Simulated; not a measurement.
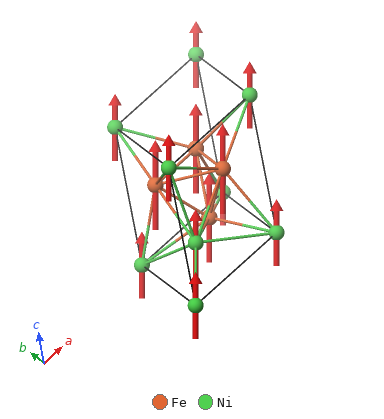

A ball-and-stick rendering, viewed slightly off an axis. The lines enclose the simulation cell; boundary atoms appear with their images. Arrows are the site magnetic moments above 0.25 μB; longer means larger, and red and blue are up and down (without spin-orbit coupling the axis itself is arbitrary).

This is the state reached for Fe2Ni. Results below were computed with DFT PBE, scalar-relativistic, plane waves, PAW; the settings were a plane-wave cutoff of 420 eV, a 10×10×10 k-point grid, Gaussian smearing of 0.1 eV, collinear spins.

> Name the magnetic order and give the moments.

Ferromagnetic (within this cell). Site moments: 4 Fe +2.1 μB and 2 Ni +0.8 μB. The net spin moment of the whole cell is 9.8 μB.

The structure comes from a structure listed in the Materials Project. The geometry is the end of a relaxation with DFT PBE, scalar-relativistic, plane waves, PAW.

The PBE cell relaxation behind this (6 atoms in its input) took 3.1 min (wall time) on one thread of Intel Xeon at 2.7 GHz, with a peak memory of 0.68 GiB. The host was shared, and the program was a development build.
